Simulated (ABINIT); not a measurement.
## Geometry relaxation of Ta (part 2 of 2)

Ta (Im-3m, 1 atom in the cell); Kohn-Sham DFT of a periodic cell, PBE, JTH PAW PBE v2.0, no spin polarisation (ABINIT 10.8.3); cutoff 517.02 eV, 11×11×11 k-mesh, fermi-dirac of 0.05 eV. The structure derives from an entry of the Crystallography Open Database.

Geometry of the input (Å; fractional positions):
```
-1.6513  1.6513  1.6513
1.6513  -1.6513  1.6513
1.6513  1.6513  -1.6513
Ta 0.0000  0.0000  0.0000
```

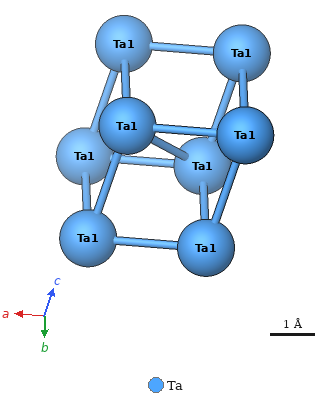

The geometry at step 1 of the log (ball-and-stick view of the cell of the calculation, seen at an oblique angle; atoms are numbered from 1 in the order of the input).

What the program printed, continued
```
     iter   Etot(hartree)      deltaE(h)  residm     nres2
 ETOT  1  -58.971159815347    -5.897E+01 8.952E-04 9.678E-02
 ETOT  2  -58.971011741153     1.481E-04 4.826E-04 1.876E-03
 ETOT  3  -58.971015650884    -3.910E-06 8.046E-05 2.319E-04
 ETOT  4  -58.971016399959    -7.491E-07 2.123E-05 1.000E-06
 ETOT  5  -58.971016401078    -1.119E-09 7.105E-05 3.877E-08
 ETOT  6  -58.971016400975     1.026E-10 8.725E-06 3.433E-09
 ETOT  7  -58.971016400898     7.735E-11 3.756E-05 2.948E-11

 At SCF step    7       nres2   =  2.95E-11 < tolvrs=  1.00E-09 =>converged.

 Cartesian components of stress tensor (hartree/bohr^3)
  sigma(1 1)= -3.54234277E-05  sigma(3 2)=  0.00000000E+00
  sigma(2 2)= -3.54234277E-05  sigma(3 1)=  0.00000000E+00
  sigma(3 3)= -3.54234277E-05  sigma(2 1)=  0.00000000E+00

--- !ResultsGS
iteration_state: {dtset: 1, itime: 2, icycle: 1, }
comment   : Summary of ground state results
lattice_vectors:
- [ -3.1291318,   3.1291318,   3.1291318, ]
- [  3.1291318,  -3.1291318,   3.1291318, ]
- [  3.1291318,   3.1291318,  -3.1291318, ]
lattice_lengths: [   5.41982,    5.41982,    5.41982, ]
lattice_angles: [109.471, 109.471, 109.471, ] # degrees, (23, 13, 12)
lattice_volume:   1.2255515E+02
convergence: {deltae:  7.735E-11, res2:  2.948E-11, residm:  3.756E-05, diffor: null, }
etotal    :  -5.89710164E+01
entropy   :   0.00000000E+00
fermie    :   3.86838220E-02
cartesian_stress_tensor: # hartree/bohr^3
- [ -3.54234277E-05,   0.00000000E+00,   0.00000000E+00, ]
- [  0.00000000E+00,  -3.54234277E-05,   0.00000000E+00, ]
- [  0.00000000E+00,   0.00000000E+00,  -3.54234277E-05, ]
pressure_GPa:   1.0422E+00
xred      :
- [  0.0000E+00,   0.0000E+00,   0.0000E+00, Ta]
cartesian_forces: # hartree/bohr
- [ -0.00000000E+00,  -0.00000000E+00,  -0.00000000E+00, ]
force_length_stats: {min:   0.00000000E+00, max:   0.00000000E+00, mean:   0.00000000E+00, }
...

 Integrated electronic density in atomic spheres:
 ------------------------------------------------
 Atom  Sphere_radius  Integrated_density
    1        2.41973         10.59973433

---OUTPUT-----------------------------------------------------------------------

 Cartesian coordinates (xcart) [bohr]
  0.00000000000000E+00  0.00000000000000E+00  0.00000000000000E+00
 Reduced coordinates (xred)
  0.00000000000000E+00  0.00000000000000E+00  0.00000000000000E+00
 Cartesian forces (fcart) [Ha/bohr]; max,rms= 0.00000E+00 0.00000E+00 (free atoms)
 -0.00000000000000E+00 -0.00000000000000E+00 -0.00000000000000E+00
 Gradient of E wrt nuclear positions in reduced coordinates (gred)
 -0.00000000000000E+00 -0.00000000000000E+00 -0.00000000000000E+00
 Scale of Primitive Cell (acell) [bohr]
  5.41981525757236E+00  5.41981525757236E+00  5.41981525757236E+00
 Real space primitive translations (rprimd) [bohr]
 -3.12913179791744E+00  3.12913179791744E+00  3.12913179791744E+00
  3.12913179791744E+00 -3.12913179791744E+00  3.12913179791744E+00
  3.12913179791744E+00  3.12913179791744E+00 -3.12913179791744E+00
 Unitary Cell Volume (ucvol) [Bohr^3]=  1.22555148041374E+02
 Angles (23,13,12)= [degrees]
  1.09471220634491E+02  1.09471220634491E+02  1.09471220634491E+02
 Lengths [Bohr]
  5.41981525757236E+00  5.41981525757236E+00  5.41981525757236E+00
 Stress tensor in cartesian coordinates (strten) [Ha/bohr^3]
 -3.54234276632170E-05  0.00000000000000E+00  0.00000000000000E+00
  0.00000000000000E+00 -3.54234276631893E-05  0.00000000000000E+00
  0.00000000000000E+00  0.00000000000000E+00 -3.54234276632032E-05
 Total energy (etotal) [Ha]= -5.89710164008977E+01

 Difference of energy with previous step (new-old):
           Absolute (Ha)=-6.36271E-05
           Relative     =-1.07896E-06

--- Iteration: ( 3/60) Internal Cycle: (1/1)
--------------------------------------------------------------------------------

---SELF-CONSISTENT-FIELD CONVERGENCE--------------------------------------------

--- !BeginCycle
iteration_state: {dtset: 1, itime: 3, icycle: 1, }
solver: {iscf: 17, nstep: 100, nline: 4, wfoptalg: 10, }
tolerances: {tolvrs: 1.00E-09, }
...

     iter   Etot(hartree)      deltaE(h)  residm     nres2
 ETOT  1  -58.971082892836    -5.897E+01 3.565E-04 3.799E-02
 ETOT  2  -58.971023426390     5.947E-05 9.970E-06 7.330E-04
 ETOT  3  -58.971024996899    -1.571E-06 1.902E-05 9.055E-05
 ETOT  4  -58.971025294902    -2.980E-07 3.878E-06 3.935E-07
 ETOT  5  -58.971025295014    -1.121E-10 2.091E-05 1.519E-08
 ETOT  6  -58.971025294893     1.208E-10 4.362E-06 1.247E-09
 ETOT  7  -58.971025294845     4.821E-11 2.001E-05 1.274E-11

 At SCF step    7       nres2   =  1.27E-11 < tolvrs=  1.00E-09 =>converged.

 Cartesian components of stress tensor (hartree/bohr^3)
  sigma(1 1)= -1.15545628E-06  sigma(3 2)=  0.00000000E+00
  sigma(2 2)= -1.15545628E-06  sigma(3 1)=  0.00000000E+00
  sigma(3 3)= -1.15545628E-06  sigma(2 1)=  0.00000000E+00

--- !ResultsGS
iteration_state: {dtset: 1, itime: 3, icycle: 1, }
comment   : Summary of ground state results
lattice_vectors:
- [ -3.1345770,   3.1345770,   3.1345770, ]
- [  3.1345770,  -3.1345770,   3.1345770, ]
- [  3.1345770,   3.1345770,  -3.1345770, ]
lattice_lengths: [   5.42925,    5.42925,    5.42925, ]
lattice_angles: [109.471, 109.471, 109.471, ] # degrees, (23, 13, 12)
lattice_volume:   1.2319606E+02
convergence: {deltae:  4.821E-11, res2:  1.274E-11, residm:  2.001E-05, diffor: null, }
etotal    :  -5.89710253E+01
entropy   :   0.00000000E+00
fermie    :   3.79455364E-02
cartesian_stress_tensor: # hartree/bohr^3
- [ -1.15545628E-06,   0.00000000E+00,   0.00000000E+00, ]
- [  0.00000000E+00,  -1.15545628E-06,   0.00000000E+00, ]
- [  0.00000000E+00,   0.00000000E+00,  -1.15545628E-06, ]
pressure_GPa:   3.3995E-02
xred      :
- [  0.0000E+00,   0.0000E+00,   0.0000E+00, Ta]
cartesian_forces: # hartree/bohr
- [ -0.00000000E+00,  -0.00000000E+00,  -0.00000000E+00, ]
force_length_stats: {min:   0.00000000E+00, max:   0.00000000E+00, mean:   0.00000000E+00, }
...

 Integrated electronic density in atomic spheres:
 ------------------------------------------------
 Atom  Sphere_radius  Integrated_density
    1        2.41973         10.60408958

---OUTPUT-----------------------------------------------------------------------

 Cartesian coordinates (xcart) [bohr]
  0.00000000000000E+00  0.00000000000000E+00  0.00000000000000E+00
 Reduced coordinates (xred)
  0.00000000000000E+00  0.00000000000000E+00  0.00000000000000E+00
 Cartesian forces (fcart) [Ha/bohr]; max,rms= 0.00000E+00 0.00000E+00 (free atoms)
 -0.00000000000000E+00 -0.00000000000000E+00 -0.00000000000000E+00
 Gradient of E wrt nuclear positions in reduced coordinates (gred)
 -0.00000000000000E+00 -0.00000000000000E+00 -0.00000000000000E+00
 Scale of Primitive Cell (acell) [bohr]
  5.42924655116808E+00  5.42924655116809E+00  5.42924655116810E+00
 Real space primitive translations (rprimd) [bohr]
 -3.13457695781374E+00  3.13457695781374E+00  3.13457695781374E+00
  3.13457695781374E+00 -3.13457695781374E+00  3.13457695781374E+00
  3.13457695781375E+00  3.13457695781375E+00 -3.13457695781375E+00
 Unitary Cell Volume (ucvol) [Bohr^3]=  1.23196055186857E+02
 Angles (23,13,12)= [degrees]
  1.09471220634491E+02  1.09471220634491E+02  1.09471220634491E+02
 Lengths [Bohr]
  5.42924655116808E+00  5.42924655116809E+00  5.42924655116810E+00
 Stress tensor in cartesian coordinates (strten) [Ha/bohr^3]
 -1.15545628129321E-06  0.00000000000000E+00  0.00000000000000E+00
  0.00000000000000E+00 -1.15545628127933E-06  0.00000000000000E+00
  0.00000000000000E+00  0.00000000000000E+00 -1.15545628112668E-06
 Total energy (etotal) [Ha]= -5.89710252948447E+01

 Difference of energy with previous step (new-old):
           Absolute (Ha)=-8.89395E-06
           Relative     =-1.50819E-07

 At Broyd/MD step   3, gradients are converged :
  max grad (force/stress) = 1.1555E-04 < tolmxf= 2.0000E-04 ha/bohr (free atoms)

================================================================================

 ----iterations are completed or convergence reached----

 Mean square residual over all n,k,spin=   37.656E-09; max=  20.013E-06
 reduced coordinates (array xred) for    1 atoms
       0.000000000000      0.000000000000      0.000000000000
 rms dE/dt=  0.0000E+00; max dE/dt=  0.0000E+00; dE/dt below (all hartree)
    1       0.000000000000      0.000000000000      0.000000000000

 cartesian coordinates (angstrom) at end:
    1      0.00000000000000     0.00000000000000     0.00000000000000

 cartesian forces (hartree/bohr) at end:
    1     -0.00000000000000    -0.00000000000000    -0.00000000000000
 frms,max,avg= 0.0000000E+00 0.0000000E+00   0.000E+00  0.000E+00  0.000E+00 h/b

 cartesian forces (eV/Angstrom) at end:
    1     -0.00000000000000    -0.00000000000000    -0.00000000000000
 frms,max,avg= 0.0000000E+00 0.0000000E+00   0.000E+00  0.000E+00  0.000E+00 e/A
 length scales=  5.429246551168  5.429246551168  5.429246551168 bohr
              =  2.873033545303  2.873033545303  2.873033545303 angstroms
 Fermi (or HOMO) energy (hartree) =   0.03795   Average Vxc (hartree)=  -0.45925
 Eigenvalues (hartree) for nkpt=  56  k points:
 kpt#   1, nband= 11, wtk=  0.00075, kpt=  0.0000  0.0000  0.0000 (reduced coord)
  -2.43086   -1.17876   -1.17876   -1.17876   -0.25087    0.06558    0.06558    0.06558
   0.18423    0.18423    0.58592
      occupation numbers for kpt#   1
   2.00000    2.00000    2.00000    2.00000    2.00000    0.00000    0.00000    0.00000
   0.00000    0.00000    0.00000
 prteigrs : prtvol=0 or 1, do not print more k-points.

--- !EnergyTerms
iteration_state     : {dtset: 1, itime: 3, icycle: 1, }
comment             : Components of total free energy in Hartree
kinetic             :  5.99205252301053E+00
hartree             :  7.88982917230585E+00
xc                  : -8.15971094280294E+00
Ewald energy        : -4.90521098416459E+01
psp_core            :  8.11567174443730E+00
local_psp           : -7.53513103992769E+00
PAW spherical_terms : -1.62212904840790E+01
internal            : -5.89706888687018E+01
'-kT*entropy'       : -3.38848808981686E-04
total_energy        : -5.89710277175108E+01
total_energy_eV     : -1.60468341254364E+03
...

--- !EnergyTermsDC
iteration_state     : {dtset: 1, itime: 3, icycle: 1, }
comment             : '"Double-counting" decomposition of free energy'
band_energy         : -1.22251773408320E+01
Ewald energy        : -4.90521098416459E+01
psp_core            :  8.11567174443730E+00
xc_dc               : -1.20423650384691E+01
PAW spherical_terms :  6.23329403047397E+00
internal            : -5.89706864460357E+01
'-kT*entropy'       : -3.38848808981686E-04
total_energy_dc     : -5.89710252948447E+01
total_energy_dc_eV  : -1.60468334661953E+03
...

--- !EnergyTermsWithPAWCore
iteration_state     : {dtset: 1, itime: 3, icycle: 1, }
comment             : 'Components of total free energy, including PAW core contributions'
Total energy        : -1.56049165284674E+04
Total energy DC     : -1.56049165260447E+04
Total energy (eV)   : -4.24631410992420E+05
Total energy DC (eV): -4.24631410926496E+05
...

 Cartesian components of stress tensor (hartree/bohr^3)
  sigma(1 1)= -1.15545628E-06  sigma(3 2)=  0.00000000E+00
  sigma(2 2)= -1.15545628E-06  sigma(3 1)=  0.00000000E+00
  sigma(3 3)= -1.15545628E-06  sigma(2 1)=  0.00000000E+00

-Cartesian components of stress tensor (GPa)         [Pressure=  3.3995E-02 GPa]
- sigma(1 1)= -3.39946975E-02  sigma(3 2)=  0.00000000E+00
- sigma(2 2)= -3.39946975E-02  sigma(3 1)=  0.00000000E+00
- sigma(3 3)= -3.39946975E-02  sigma(2 1)=  0.00000000E+00

== END DATASET(S) ==============================================================
================================================================================

 -outvars: echo values of variables after computation  --------
            acell      5.4292465512E+00  5.4292465512E+00  5.4292465512E+00 Bohr
           etotal     -5.8971025295E+01
            fcart     -0.0000000000E+00 -0.0000000000E+00 -0.0000000000E+00
            rprim     -5.7735026919E-01  5.7735026919E-01  5.7735026919E-01
                       5.7735026919E-01 -5.7735026919E-01  5.7735026919E-01
                       5.7735026919E-01  5.7735026919E-01 -5.7735026919E-01
           strten     -1.1554562813E-06 -1.1554562813E-06 -1.1554562811E-06
                       0.0000000000E+00  0.0000000000E+00  0.0000000000E+00
 Calculation completed.
```

Trajectory as extended XYZ (Å, eV, eV/Å), 3 frames, from step=0 to step=2
```
1
Lattice="-1.6513 1.6513 1.6513 1.6513 -1.6513 1.6513 1.6513 1.6513 -1.6513" Properties=species:S:1:pos:R:3:forces:R:3 step=0 energy=-1604.68137
Ta    0.0000    0.0000    0.0000    0.0000   0.0000   0.0000
1
Lattice="-1.6559 1.6559 1.6559 1.6559 -1.6559 1.6559 1.6559 1.6559 -1.6559" Properties=species:S:1:pos:R:3:forces:R:3 step=1 energy=-1604.68311
Ta    0.0000    0.0000    0.0000    0.0000   0.0000   0.0000
1
Lattice="-1.6587 1.6587 1.6587 1.6587 -1.6587 1.6587 1.6587 1.6587 -1.6587" Properties=species:S:1:pos:R:3:forces:R:3 step=2 energy=-1604.68335
Ta    0.0000    0.0000    0.0000    0.0000   0.0000   0.0000
```

Summary

| quantity | value |
| --- | --- |
| outcome | converged |
| space group (tolerance 0.01 Å) | Im-3m (229) |
| electrons treated | 13 |
| free energy | −1604.6833 eV |
| Fermi energy | 1.033 eV |
| gap on the k-point mesh | none (metallic) |
| pressure | 0.03 GPa |
| final volume | 18.26 Å³ |
| largest force (length of the vector) at the end | under 0.001 eV/Å |
| final cell | a = 2.873 Å, b = 2.873 Å, c = 2.873 Å, α = 109.47°, β = 109.47°, γ = 109.47° |
| hardware | 1 thread of Arm Neoverse V1, 24 GiB of memory available, shared host |

Remarks

Spin–orbit coupling is left out, which matters for Ta.
